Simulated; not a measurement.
A series of calculations on ZnS and related structures

**1. Relaxation**

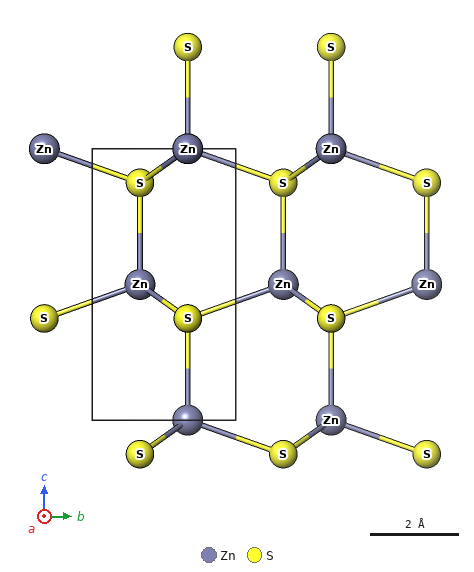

A crystal of ZnS (set up in P6_3mc), before the relaxation. A ball-and-stick model of the cell of the calculation, repeated 1 × 2 × 1 with one cell outlined, seen along the a axis.

Theory: DFT PBE, scalar-relativistic, plane waves, PAW.

Input
```yaml
crystal:
  lattice:
    - [3.8057964671, 0.0, 0.0]
    - [-1.9028982335, 3.2959164221, 0.0]
    - [0.0, 0.0, 6.23798163]
  atoms:
    - { symbol: Zn, position: [0.33333333, 0.66666667, 0.00013968] }
    - { symbol: Zn, position: [0.66666667, 0.33333333, 0.50013968] }
    - { symbol: S, position: [0.33333333, 0.66666667, 0.37486032] }
    - { symbol: S, position: [0.66666667, 0.33333333, 0.87486032] }
basis:
  ecutwfc: 420
kpoints:
  mp_grid: { grid: [12, 12, 6] }
hamiltonian:
  xc: pbe
scf:
  occupations: { method: gaussian, width: 0.02 }
output:
  forces: true
  stress: true
  eigenvalues: true
  write_density: true
  write_potential: true
  elf: true
  volumetric_format: npy
relax:
  adjacent_minimum: "off"
  f_tol: 0.005
  max_steps: 80
  cell: { stress_tol: 0.05 }
```

Launched with:
```bash
dft run input.yaml --threads 4 --pin off --max-ram 8192MiB --backend cpu --events-out ev --progress --plain --runs-dir out
```

What does the optimiser find from here?

The energy falls by 4.4 meV per atom in 2 accepted moves (3 points after the start). Largest force component: 0.011 eV/Å at the start, 0.00097 eV/Å at the end. The pressure goes from 2.33 to 0.05 GPa. At 1 point the geometry stayed and the basis and grid were re-selected for the new cell (energy shift of 0.3 meV per atom at most each time). No atom moves by more than 0.005 Å relative to the cell. The drawn cell changes as follows: a = b 3.806 → 3.844 Å (+1.0 %), c 6.238 → 6.305 Å (+1.1 %); the volume changes by +3.1 %. Some distances before and after: Zn1–S4 2.332 → 2.356 Å, Zn1–S3 2.338 → 2.361 Å. The space group stays P6_3mc (No. 186).

The end point in the same view:

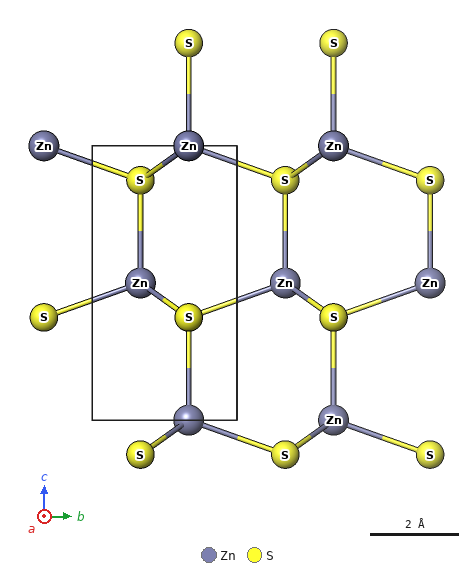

**2. Relaxation**

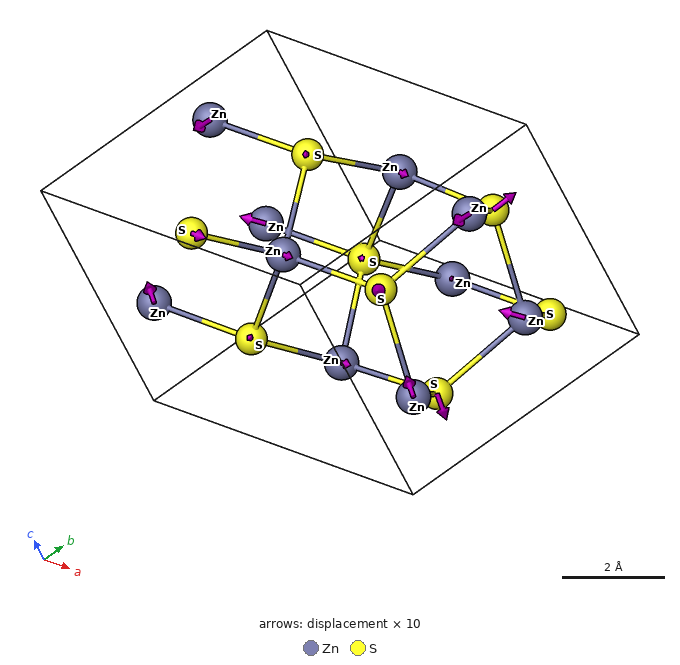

This is a relaxation of a defect cell of composition Zn7S8 (cell charge −1). The starting structure is drawn; purple arrows show the displacements, 10 times their true length.

The picture is a ball-and-stick view of the cell of the calculation, seen from a free direction.

Case: Zn vacancy (site b), charge -1, atoms relaxed at the host's cell.

Theory: DFT PBE, scalar-relativistic, plane waves, PAW. (plane-wave cutoff 420 eV; k-point mesh 2 × 2 × 2; occupations gaussian; smearing width 0.01 eV; collinear spin; atoms relaxed in a fixed cell; force threshold 0.025 eV/Å; at most 45 steps)

### Describe the change and its energy.

Over 5 geometry steps the energy falls by 30.5 meV per cell of the calculation. The largest force component goes from 0.18 to 0.0052 eV/Å. The largest moves, 0.060 Å, are those of S atoms. Largest moves by element: S 0.060 Å, Zn 0.058 Å. The lattice vectors keep their values. Some distances before and after: S–Zn 2.372 → 2.402 Å, S–Zn 2.334 → 2.321 Å, S–Zn 2.395 → 2.406 Å, S–Zn 2.359 → 2.364 Å. Among the angles between lasting bonds that change: S–Zn–S 109.3° → 114.5°, Zn–S–Zn 110.8° → 108.5°, Zn–S–Zn 109.1° → 107.1°. Cost: 20 s on 4 threads of Arm Neoverse V2 (shared host), peak memory 0.91 GiB.

Limits of the set-up: the k-point mesh may be coarse for a cell with partly filled bands; the periodic images lie only 6.3 Å apart, so the values are limited by the cell's size; the cell is charged, on a uniform background, and energies carry no finite-size correction.

**3. Defect**

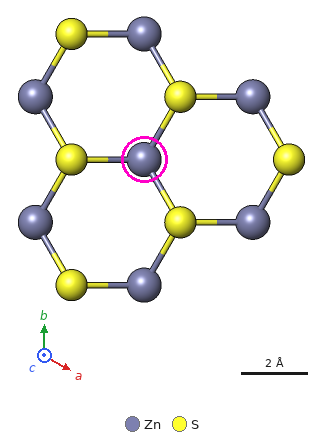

Perfect ZnS. The picture is a ball-and-stick view of the atoms within 5.1 Å of one point, in a slice 5.0 Å thick across the line of sight, seen along the c axis.

All numbers below come from an electronic-structure code, DFT PBE, scalar-relativistic, plane waves, PAW. (plane-wave cutoff 420 eV; k-point mesh 2 × 2 × 2; occupations gaussian; smearing width 0.01 eV; no spin polarisation) The cell is small and the k-mesh coarse, so the numbers are rough. The axes drawn are those of the host's conventional cell.

A zinc atom is taken out (a vacancy) at the ringed place, in charge state 0. The supercell has 16 sites, and the atoms are relaxed at the host's cell.

### How do the neighbours respond?

Around the empty Zn site the host had 4 S at 2.36 Å; after relaxation the nearest atoms are 4 S at 2.29 to 2.38 Å. Of the host's atoms, a zinc atom moves furthest from its site, by 0.08 Å.

The relaxed defect, seen from the same direction:

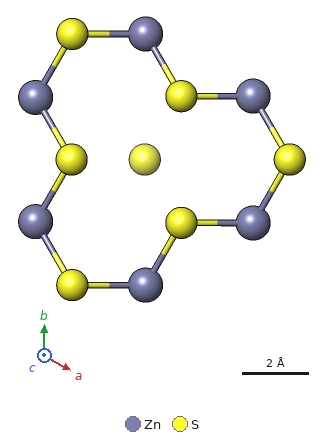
